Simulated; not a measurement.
Given this structure:

```
CELL_PARAMETERS angstrom
5.61691 0.00000 0.00000
0.00000 5.61691 0.00000
0.00000 0.00000 5.61691
ATOMIC_POSITIONS crystal
Ge 0.00000 0.00000 0.00000
Se 0.50000 0.00000 0.00000
Ge 0.00000 0.50000 0.50000
Se 0.50000 0.50000 0.50000
Ge 0.50000 0.00000 0.50000
Se 0.00000 0.00000 0.50000
Ge 0.50000 0.50000 0.00000
Se 0.00000 0.50000 0.00000
```

Describe what this structure looks like.

Formula: GeSe. The lattice is face-centred cubic and the space group Fm-3m (No. 225). It belongs to the family called rock salt (NaCl type). With Z = 4, the cell contains 4 Ge, 4 Se. The neighbours of Ge are six Se in an octahedral arrangement at 2.81 Å. Se sits among six Ge in an octahedral arrangement at 2.81 Å. The bonds build a three-dimensional framework.

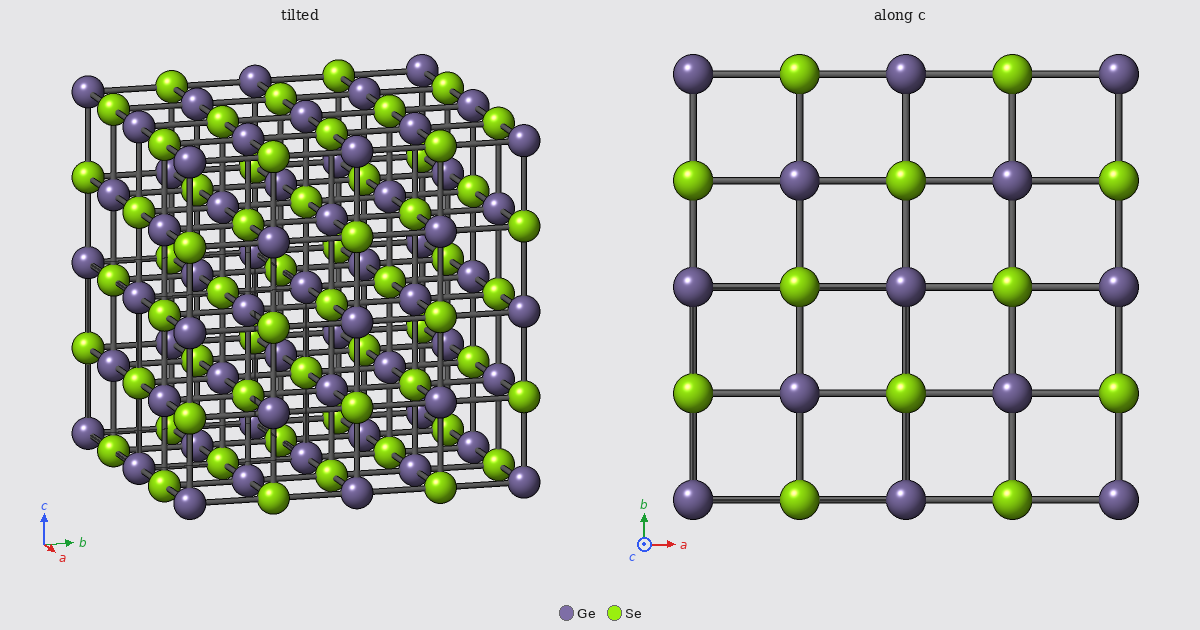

Crystal structure, ball-and-stick style, seen slightly off an axis and along the c axis. Solid lines give the conventional unit cell, repeated here 2×2×2 times. Colours: germanium purple, selenium green.

Its origin is a structure listed in the Materials Project. Earlier steps of the study may have refined or changed the cell and positions. A calculation with the program used it as input.

The PBE+D3(BJ) single point behind this (2 atoms in its input) needed 10 s of wall time on one thread of Intel Xeon at 2.5 GHz (Skylake/Cascade Lake), with a peak memory of 0.42 GiB. Command: `dft run input.yaml --threads 1 --pin off --max-ram 2560MiB --backend cpu --events-out ev --progress --plain --runs-dir out`. The host was shared, and the program was a development build.
